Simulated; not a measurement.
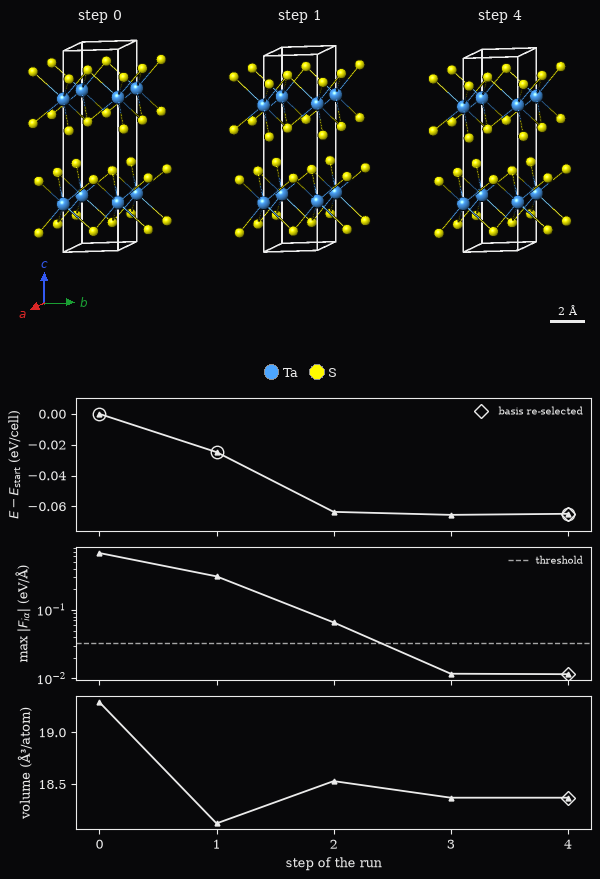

Frames of a relaxation of crystalline TaS$_{2}$ (set up in P-3m1) (coarse preliminary run), marked on the history of the run. Style: ball-and-stick. Shown: the cell of the calculation, slightly off an axis.

Case: 2 of 2 Li taken out, relaxed.

Level of theory: DFT PBE+D3(BJ), scalar-relativistic, plane waves, PAW.

The input:
```yaml
crystal:
  lattice:
    - [3.3142953192, 0.0, 0.0]
    - [-1.6571476596, 2.8702639421, 0.0]
    - [0.0, 0.0, 12.1674995729]
  atoms:
    - { symbol: Ta, position: [0.0, 0.0, 0.2387771733] }
    - { symbol: Ta, position: [0.0, 0.0, 0.7612228267] }
    - { symbol: S, position: [0.3333333333, 0.6666666667, 0.3697712157] }
    - { symbol: S, position: [0.6666666667, 0.3333333333, 0.6302287843] }
    - { symbol: S, position: [0.6666666667, 0.3333333333, 0.8873292429] }
    - { symbol: S, position: [0.3333333333, 0.6666666667, 0.1126707571] }
basis:
  ecutwfc: 420
kpoints:
  mp_grid: { grid: [6, 6, 2] }
hamiltonian:
  xc: pbe
  dispersion: d3bj
scf:
  occupations: { method: gaussian, width: 0.1 }
output:
  forces: true
  stress: true
  eigenvalues: true
relax:
  adjacent_minimum: "off"
  f_tol: 0.0325
  max_steps: 70
  cell: { stress_tol: 0.24 }
```

Run as
```bash
dft run input.yaml --threads 2 --pin off --max-ram 5120MiB --backend cpu --events-out ev --progress --plain --runs-dir out
```

What happens along the run?

After 3 accepted moves (4 points after the start) the energy has fallen by 64.8 meV per cell of the calculation. Largest force component: 0.67 eV/Å at the start, 0.012 eV/Å at the end. The pressure goes from −1.02 to −0.02 GPa. At 1 point the geometry stayed and the basis and grid were re-selected for the new cell (energy shift of 0.7 meV per cell of the calculation at most each time). The largest moves relative to the cell, 0.16 Å, are those of S3 and S4. S4 goes along −c. By element the largest moves are S 0.16 Å, Ta 0.13 Å. Cell: a = b 3.314 → 3.295 Å (−0.6 %), c 12.168 → 11.719 Å (−3.7 %). Volume −4.8 %. Some distances before and after: Ta1–S3 2.490 → 2.467 Å, Ta1–Ta1 3.314 → 3.295 Å, Ta1–S6 2.453 → 2.467 Å. The space group stays P-3m1 (No. 164). From step 0 to 1: S atoms move most (0.19 Å), volume −6.1 %, energy −24.8 meV per cell of the calculation. From step 1 to 4: S atoms move most (0.02 Å), volume +1.4 %, energy −40.0 meV per cell of the calculation.

Timing: the PBE+D3(BJ) cell relaxation behind this (6 atoms in its input) took 10 s (wall time) on 2 threads of Arm Neoverse V1, with a peak memory of 0.4 GiB. The host was shared, so the time is rough. The program was a development build.
